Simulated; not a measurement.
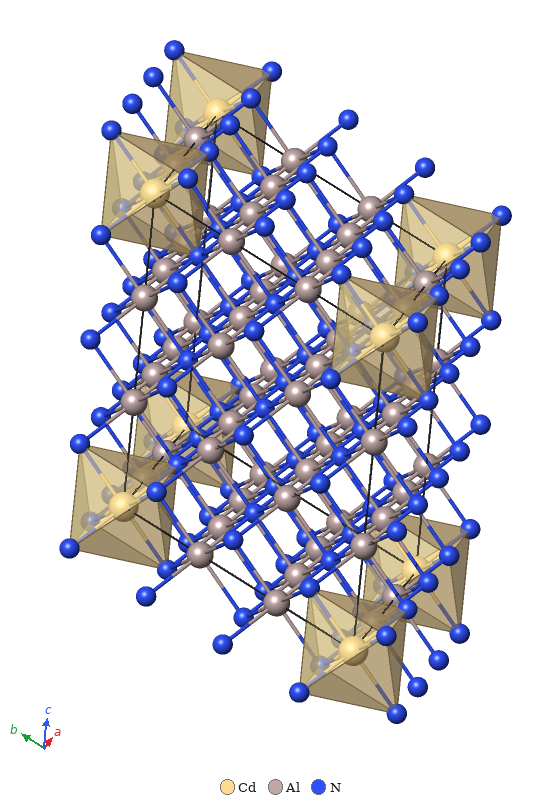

We look at a polyhedral model of the crystal from a general direction. The simulation cell is outlined; an atom on or near a face, edge or corner is repeated at each equivalent position. Some neighbours outside the box are added.

Bond cut-offs: Al–N up to 2.48 Å, Cd–N up to 2.79 Å (cut-off distances).

The composition is Al₂₆CdN₂₇.

Question: To which atoms is each Cd bonded?

Answer: Six N in an octahedral arrangement. Some metal-metal contacts may not be counted.

Question: What is the coordination of Al?

Answer: Six N in an octahedral arrangement. Some metal-metal contacts may not be counted.

Question: How far does the bonding extend?

Answer: The bonds build a three-dimensional framework.

Question: What shapes are drawn, and how do they link up?

Answer: The polyhedra are CdN6 octahedra; they share no atoms with one another.

Provenance: an entry, possibly a prediction, of the Crystallography Open Database, repeated into a supercell with a point defect put in. Earlier steps of the study may have refined or changed the cell and positions. It was run through an electronic-structure code as a DFT input.

At this level of theory the cell isn't at rest (compressed, at 40 GPa and forces up to 4.9 eV/Å), so its distances can differ from those at equilibrium, the more so the softer the solid.

Run time: the run behind this (54 atoms in its input) took 98 s of wall time on one thread of Intel Xeon Platinum 8259CL (Skylake/Cascade Lake). The command was `dft run input.yaml --threads 1 --pin off --max-ram 3072MiB --backend cpu --events-out ev --progress --plain --runs-dir out`. The host was shared, so the time is rough. The program was a development build.
